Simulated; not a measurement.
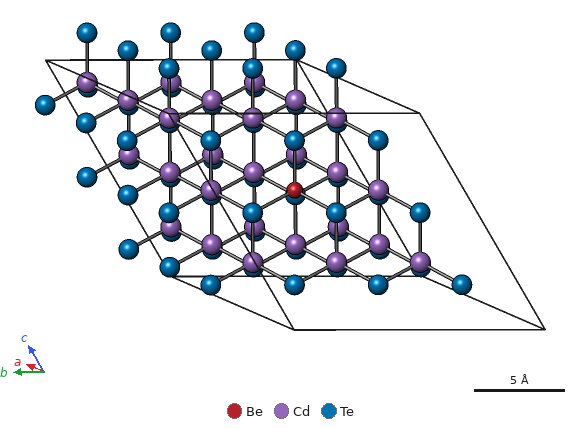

A defect cell of composition BeCd26Te27, before the relaxation. The picture is a ball-and-stick view of the cell of the calculation (origin shifted), seen from a free direction.

Level of theory: DFT PBE, scalar-relativistic, plane waves, PAW.

(plane-wave cutoff 420 eV; k-point mesh 2 × 2 × 2; occupations gaussian; smearing width 0.02 eV; no spin polarisation; atoms relaxed in a fixed cell; force threshold 0.03 eV/Å; at most 40 steps)

```
CELL_PARAMETERS angstrom
0.00000 -9.93006 -9.93006
-9.93006 -9.93006 0.00000
-9.93006 0.00000 -9.93006
ATOMIC_POSITIONS crystal
Be 0.66667 0.66667 0.66667
Cd 0.66667 0.33333 0.66667
Cd 0.66667 0.00000 0.66667
Cd 0.66667 0.66667 0.33333
Cd 0.66667 0.33333 0.33333
Cd 0.66667 0.00000 0.33333
Cd 0.66667 0.66667 0.00000
Cd 0.66667 0.33333 0.00000
Cd 0.66667 0.00000 0.00000
Cd 0.33333 0.66667 0.66667
Cd 0.33333 0.33333 0.66667
Cd 0.33333 0.00000 0.66667
Cd 0.33333 0.66667 0.33333
Cd 0.33333 0.33333 0.33333
Cd 0.33333 0.00000 0.33333
Cd 0.33333 0.66667 0.00000
Cd 0.33333 0.33333 0.00000
Cd 0.33333 0.00000 0.00000
Cd 0.00000 0.66667 0.66667
Cd 0.00000 0.33333 0.66667
Cd 0.00000 0.00000 0.66667
Cd 0.00000 0.66667 0.33333
Cd 0.00000 0.33333 0.33333
Cd 0.00000 0.00000 0.33333
Cd 0.00000 0.66667 0.00000
Cd 0.00000 0.33333 0.00000
Cd 0.00000 0.00000 0.00000
Te 0.58333 0.58333 0.58333
Te 0.58333 0.25000 0.58333
Te 0.58333 0.91667 0.58333
Te 0.58333 0.58333 0.25000
Te 0.58333 0.25000 0.25000
Te 0.58333 0.91667 0.25000
Te 0.58333 0.58333 0.91667
Te 0.58333 0.25000 0.91667
Te 0.58333 0.91667 0.91667
Te 0.25000 0.58333 0.58333
Te 0.25000 0.25000 0.58333
Te 0.25000 0.91667 0.58333
Te 0.25000 0.58333 0.25000
Te 0.25000 0.25000 0.25000
Te 0.25000 0.91667 0.25000
Te 0.25000 0.58333 0.91667
Te 0.25000 0.25000 0.91667
Te 0.25000 0.91667 0.91667
Te 0.91667 0.58333 0.58333
Te 0.91667 0.25000 0.58333
Te 0.91667 0.91667 0.58333
Te 0.91667 0.58333 0.25000
Te 0.91667 0.25000 0.25000
Te 0.91667 0.91667 0.25000
Te 0.91667 0.58333 0.91667
Te 0.91667 0.25000 0.91667
Te 0.91667 0.91667 0.91667
```

Question: What does the optimiser find from here?

Answer: The largest moves, 0.31 Å, are those of Te28, Te30, Te34 and Te46. Te34 goes along [1 1 −3]. Largest moves by element: Te 0.31 Å, Cd 0.08 Å. Be stays in place. The lattice vectors keep their values. Near-neighbour distances that change, for instance: Be1–Te28 2.867 → 2.553 Å, Cd10–Te28 2.867 → 2.915 Å, Cd10–Te37 2.867 → 2.909 Å, Cd10–Te39 2.867 → 2.873 Å. Among the angles between lasting bonds that change: Te30–Cd6–Te32 109.5° → 116.0°, Cd2–Te28–Cd4 109.5° → 103.9°, Be1–Te28–Cd2 109.5° → 114.6°. Over 3 accepted moves (4 points after the start) the energy falls by 0.815 eV per cell of the calculation. The largest force component goes from 0.66 to 0.011 eV/Å. 1 step only repeated the SCF at the same geometry. Cost: 4.3 min on 8 threads of Arm Neoverse V2, on a shared host, peak memory 12 GiB.

After the run, drawn alike:

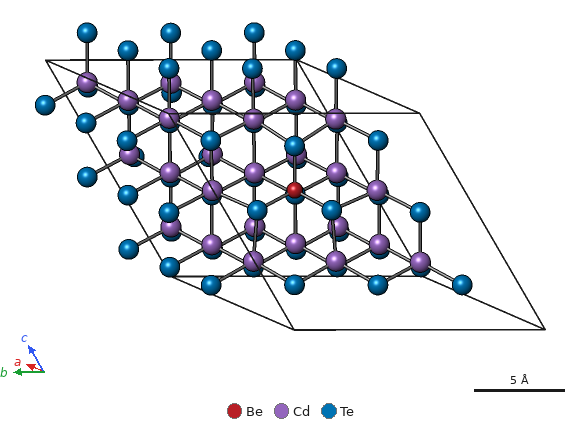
